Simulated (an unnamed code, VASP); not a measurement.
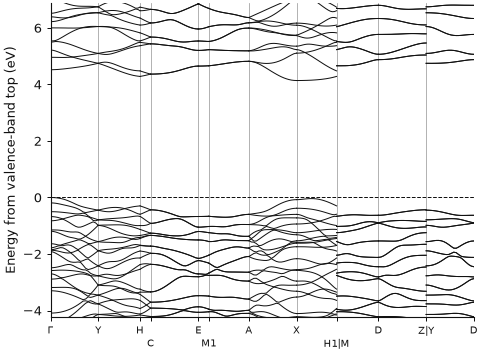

Band structure. Energies are counted from the top of the valence band.

Which of these calculations gave it?
A. fcc Au, space group Fm-3m (No. 225), 1 atom in the primitive cell (cubic a = 4.070 Å); revPBE
B. monoclinic ZrO$_{2}$, space group P2_1/c, 12 atoms in the cell (a = 5.13 Å, b = 5.22 Å, c = 5.29 Å, α = 90.00°, β = 99.54°, γ = 90.00°); r2SCAN
C. MgO$_{2}$, space group R-3m, 3 atoms in the primitive cell (a = 3.210 Å, c = 10.482 Å (hexagonal axes)); LDA
D. bcc Li, space group Im-3m (No. 229), 1 atom in the primitive cell (cubic a = 3.509 Å); LDA

B. The bands leave a gap. The gap along this path is 4.14 eV, from the valence-band top at Γ to the conduction-band bottom at X; the smallest direct gap, between X and H1, is only slightly larger at 4.19 eV. At X the top valence band lies only 0.08 eV lower. The top valence level at Γ is a single band, not degenerate (spin aside). The next level lies only 0.19 eV lower. The top valence band spans 0.7 eV and the lowest conduction band 0.9 eV.

VASP; r2SCAN, VASP PAW PBE potentials, release 64 (Zr_sv, O), no spin polarisation, no spin-orbit coupling, 4×4×4 k mesh, 520 eV cutoff, Gaussian smearing of 0.02 eV.

The PAW data sets were made with another functional. LDA, GGA and most meta-GGA functionals understate gaps. The cell is at 3 GPa in this functional. The cell was derived from a database entry in an earlier step, so it needn't be the measured one. In reduced coordinates of the cell that was run, Y is (0, 0, 0.5), H is (−0.432, 0, 0.574), C is (−0.5, 0, 0.5), E is (−0.5, 0.5, 0.5), M1 is (−0.568, 0.5, 0.426), A is (−0.5, 0.5, 0), X is (−0.5, 0, 0), H1 is (−0.568, 0, 0.426), M is (−0.432, 0.5, 0.574), D is (0, 0.5, 0.5) and Z is (0, 0.5, 0).

One program was a development build of the unnamed code.
